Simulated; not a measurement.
System: Sn, space group I4_1/amd (No. 141).

Starting cell:
```cif
data_structure
_symmetry_space_group_name_H-M 'P 1'
_symmetry_Int_Tables_number 1
_cell_length_a 4.4199
_cell_length_b 4.4199
_cell_length_c 4.4199
_cell_angle_alpha 97.442
_cell_angle_beta 97.442
_cell_angle_gamma 137.812
_cell_volume 54.10
loop_
_atom_site_label
_atom_site_type_symbol
_atom_site_fract_x
_atom_site_fract_y
_atom_site_fract_z
_atom_site_occupancy
Sn1 Sn 0.00000 0.00000 0.00000 1
Sn2 Sn 0.75000 0.25000 0.50000 1
```

Calculation: periodic Kohn-Sham DFT of a crystal at fixed atoms, scaled to the stated factor times the given cell; pressure positive in compression. Level: PBE.

method frozen-core PAW; relativity scalar; k mesh 15×15×15; occupations Fermi–Dirac; smearing width 0.05 eV; wave cutoff 420 eV; PAW set soft_2.

V(given) is 27.05 Å³/atom.

Predict the pressure and largest field gradient Vzz against V/V(given). The V/V(given) takes the values 0.941, 0.980, 0.990, 1.060.

The pressure falls from 6.880 GPa at V/V(given) 0.941 to −0.404 GPa at 1.060, and changes sign near 1.052. The largest field gradient Vzz falls from 4.787 1e21 V/m² at V/V(given) 0.941 to 4.350 1e21 V/m² at 1.060.

| V/V(given) | pressure (GPa) | largest field gradient Vzz (1e21 V/m²) |
| --- | --- | --- |
| 0.941 | 6.880 | 4.787 |
| 0.980 | 3.916 | 4.644 |
| 0.990 | 3.265 | 4.604 |
| 1.060 | −0.404 | 4.350 |

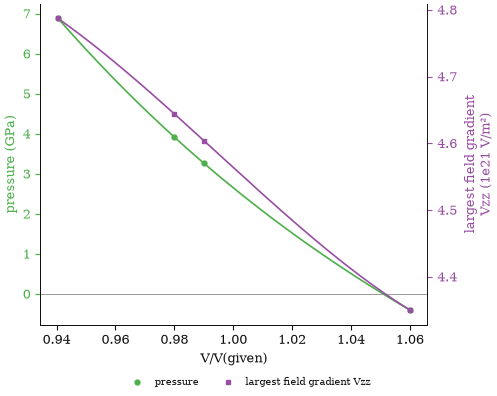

Limits of the calculation: field gradient without spin-orbit coupling on heavy atoms; no gap: field gradients move with the k mesh; the atomic fractions, and in a volume scan the shape, are frozen while scaling, which makes layered, chain and framework solids too stiff.

Run times: 4 timed runs behind this (inputs of 2 atoms) needed 9 to 24 s of wall time each, on one thread of various Arm Neoverse and Intel Xeon processors. Launch command: `dft run input.yaml --threads 1 --pin off --max-ram 3072MiB --backend cpu --events-out ev --progress --plain --runs-dir out`. The hosts were shared with other jobs. The program was a development build.
